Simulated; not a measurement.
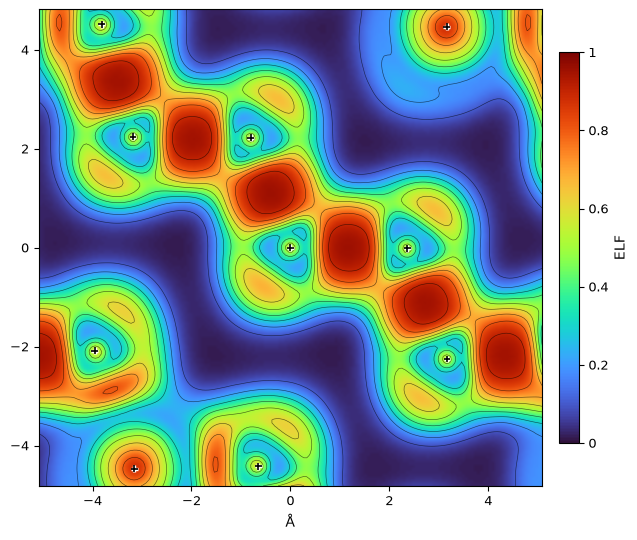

The ELF on a plane through atoms (crosses mark nuclei in the plane).

These are results of an electronic-structure code, DFT PBE, scalar-relativistic, plane waves, PAW, not measurements.

Candidates:
A. InSi₃₁ (cell with a defect), a = 9.47 Å, b = 9.47 Å, c = 9.47 Å, α = 109.47°, β = 109.47°, γ = 109.47°. The program warned that a starting moment wasn't kept; spin-polarised, but the moments vanished.
B. Si₃₁Ag (cell charge +1, with a compensating background) (cell with a defect), a = 9.47 Å, b = 9.47 Å, c = 9.47 Å, α = 109.47°, β = 109.47°, γ = 109.47°. 
C. Si₃₁Se (cell charge +1, with a compensating background) (cell with a defect), a = 9.47 Å, b = 9.47 Å, c = 9.47 Å, α = 109.47°, β = 109.47°, γ = 109.47°. Spin-polarised.

Which candidate gave the map?

Answer. Candidate B: Si₃₁Ag on the (100) plane of the calculation cell, which holds Ag and Si. Si–Si (2.36 Å): the ELF peaks at about 0.95 between the atoms. Si–Ag (2.51 Å): the ELF peaks at about 0.80 in the valence shell of Si, 0.9 Å from its nucleus, and is about 0.40 at the midpoint.

Cost: 3 timed runs behind this (PBE relaxation; inputs of 32 atoms) took 72 s to 10 min of wall time each, on 4 threads of Intel Xeon at 2.1 GHz (Emerald Rapids). The hosts were shared with other jobs. The program was a development build.
